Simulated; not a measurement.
System: zincblende GaAs, space group F-43m, 2 atoms in the primitive cell, relaxed with r2SCAN; unstrained, cubic a = 5.666 Å. The cell is strained biaxially in the xy plane; the length along z is relaxed again with r2SCAN. Points keep the names of the unstrained cell; those that the strain makes unlike carry their directions on the cubic axes x, y, z. PBE, built-in PAW set, no spin polarisation, no spin-orbit coupling, 8×8×8 k mesh, 420 eV cutoff.

At 0 % the lowest conduction levels at the points plotted lie 0.47 eV (Γ), 0.98 eV (L), 1.48 eV (X [001]) and 1.48 eV (X [100]/[010]) above the valence top at Γ.

How does each level move from 0 % to +1.91 %?

Γ falls by 0.30 eV, L falls by 0.20 eV, X [001] falls by 0.22 eV and X [100]/[010] stays within 0.01 eV. Unstrained, the X points are equivalent. At +1.91 % the lowest conduction level is 1.26 eV at X [001] and 1.47 eV at X [100]/[010] above the valence top, a splitting of 0.21 eV, or 108 meV for each 1 % of strain on average. The lowest is the one at Γ, over the whole range, so among these points the gap stays direct.

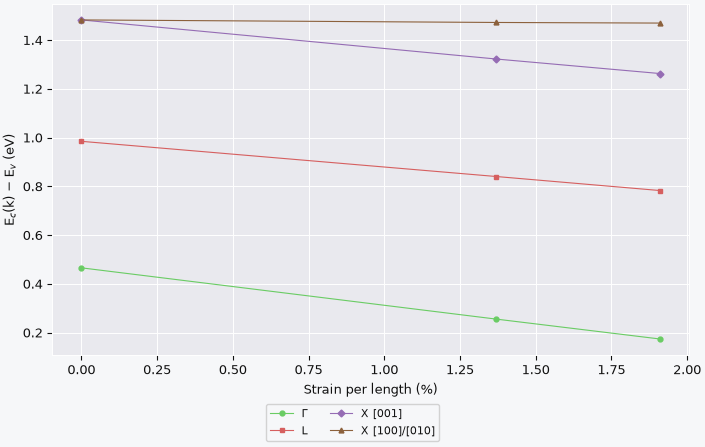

Lowest conduction level at each named k point, counted from the valence-band top at Γ.

```
 strain  Γ (eV)  L (eV)  X [001] (eV)  X [100]/[010] (eV)
    0 %    0.47    0.98          1.48                1.48
+1.37 %    0.26    0.84          1.32                1.47
+1.91 %    0.17    0.78          1.26                1.47
```

The strain splits the threefold valence top at Γ, and levels count from its highest part. Spin-orbit coupling is left out, which matters for As. LDA, GGA and most meta-GGA functionals understate gaps.

Timing: 3 timed runs behind this (PBE single point; inputs of 2 atoms) took 1.1 to 1.8 s of wall time each, on 4 threads of AMD EPYC 7B13 (Zen 3) or Arm Neoverse V1. Launch command: `dft run input.yaml --threads 4 --pin off --max-ram 5529MiB --backend cpu --events-out ev --progress --plain --runs-dir out`. The hosts were shared with other jobs. The program was a development build.
